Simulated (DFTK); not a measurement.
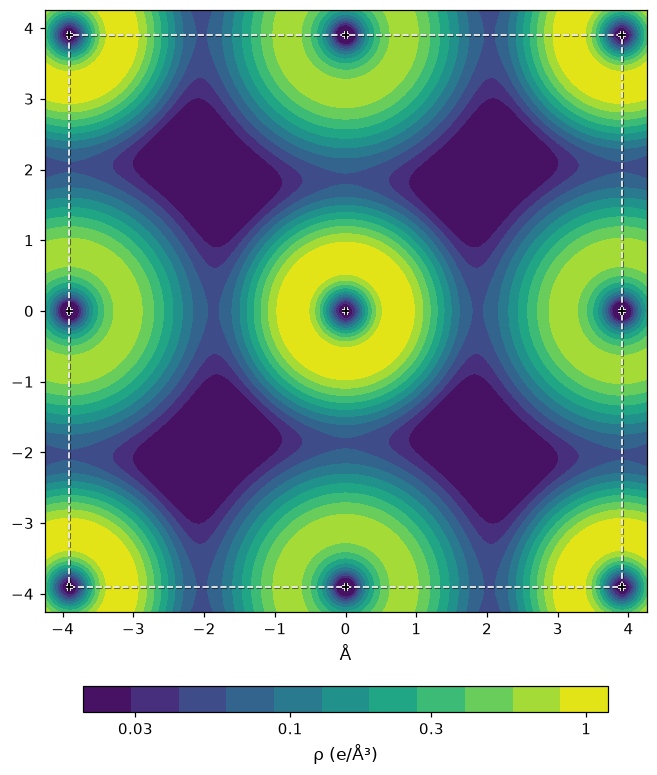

The valence electron density on a plane through atoms (crosses mark nuclei in the plane).

Theory: Kohn-Sham DFT of a periodic cell, PBE, dojo.nc.sr.PBE.v0_4_1.standard.upf in DFTK.

Candidates:
A. CsI, a = 7.81 Å, b = 7.81 Å, c = 7.81 Å, α = 90.00°, β = 90.00°, γ = 90.00°. Space group Fm-3m; a structure from a database of computed crystals, not necessarily the ambient phase.
B. TePb, a = 4.00 Å, b = 4.00 Å, c = 4.00 Å, α = 90.00°, β = 90.00°, γ = 90.00°. Space group Pm-3m; a structure from a database of computed crystals, not necessarily the ambient phase.
C. Pt, a = 3.17 Å, b = 3.17 Å, c = 3.17 Å, α = 90.00°, β = 90.00°, γ = 90.00°. Space group Im-3m; a structure from a database of computed crystals, not necessarily the ambient phase.

Which candidate gave the map?

Answer. Candidate A: CsI on the (010) plane of the conventional cell, which holds Cs and I. Cs–I (3.91 Å): ρ is about 0.06 e/Å³ halfway.

Time and hardware: 3 timed runs behind this (PBE single point) took 97 s to 2.4 min of wall time each, on one thread of Intel Xeon 6975P-C (Granite Rapids) or Intel Xeon Platinum 8488C (Sapphire Rapids). Launch command: `julia --threads=1 run.jl`. The hosts were shared with other jobs, which can slow a run.
